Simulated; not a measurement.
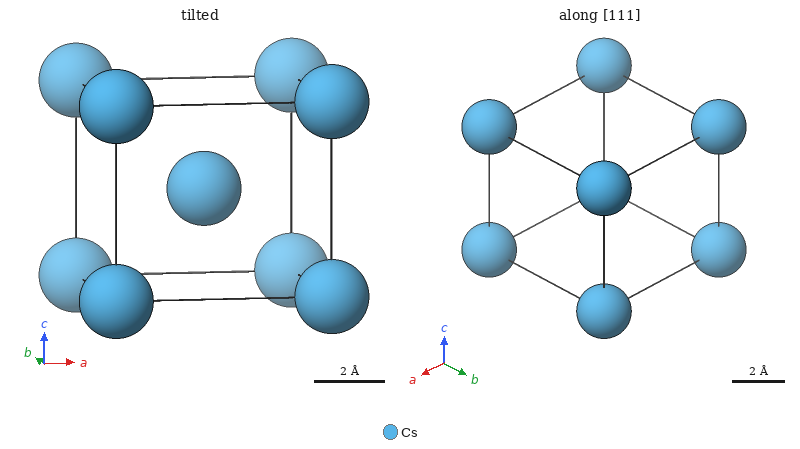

This spheres-only model is shown slightly off an axis and along [111]. The edges of the conventional unit cell are marked. Cell: a = 6.326 Å, b = 6.326 Å, c = 5.665 Å, α = 90.00°, β = 90.00°, γ = 90.00°.

The element is caesium. Space group: I4/mmm (No. 139). Lattice: body-centred tetragonal. The cell holds two atoms. Each Cs atom is coordinated by ten Cs at about 5.3 to 5.7 Å.

Starting structure: a structure based on an entry of the Materials Project. The cell was then strained or its atoms displaced on purpose. An electronic-structure calculation with the program was run on it.

Time and hardware: the PBEsol single point behind this (2 atoms in its input) took 2 s of wall time on 8 threads of Arm Neoverse V1, with a peak memory of 0.69 GiB. The host was shared with other jobs. The program was a development build.
